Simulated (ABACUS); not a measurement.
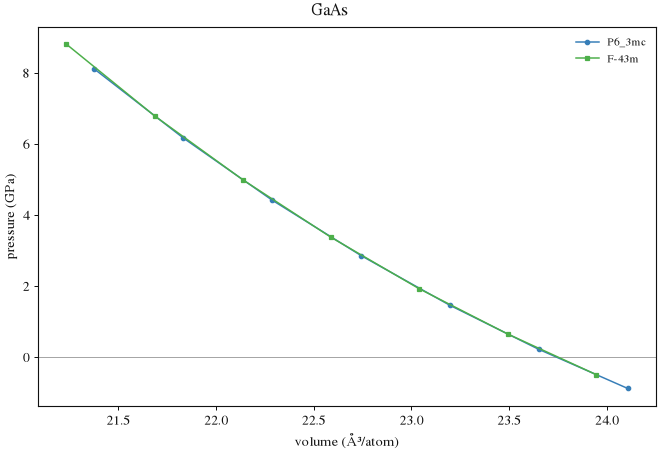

The figure shows the pressure against volume, with one curve for each structure, for GaAs.

Computed with ABACUS 3.10.1: DFT in plane waves or numerical atomic orbitals with pseudopotentials, no spin polarisation; energies at scaled volumes of the given cell, shape and fractions fixed, counted from the fit's minimum, third-order Birch-Murnaghan fit. Level: PBE.

- occupations: Fermi–Dirac
- smearing width: 0.05 eV
- potentials: PseudoDojo NC SR 0.4.1 PBE standard
- wave cutoff: 1143 eV
- density cutoff: 4572 eV

Settings that differ: P6_3mc: k mesh 8×8×4; F-43m: k mesh 8×8×8.

Give the values behind the plot as a table.

P6_3mc:
```tsv
volume (Å³/atom)	pressure (GPa)
21.38	8.10
21.83	6.16
22.29	4.41
22.74	2.85
23.20	1.45
23.65	0.21
24.11	-0.89
```

F-43m:
```tsv
volume (Å³/atom)	pressure (GPa)
21.23	8.80
21.69	6.78
22.14	4.98
22.59	3.36
23.04	1.91
23.49	0.64
23.95	-0.50
```

Caveats: the atomic fractions, and in a volume scan the shape, are frozen while scaling, which makes layered, chain and framework solids too stiff.

Run times: 16 timed runs behind this (PBE equation of state; inputs of 2 to 4 atoms) took 5.9 s to 1.9 min of wall time each (median 16 s), on 4 MPI ranks of AMD EPYC 9R45 (Zen 5) or Intel Xeon 6975P-C (Granite Rapids). Launch command: `OMP_NUM_THREADS=1 mpirun -np 4 abacus > log`. The hosts were shared with other jobs, which can slow a run.
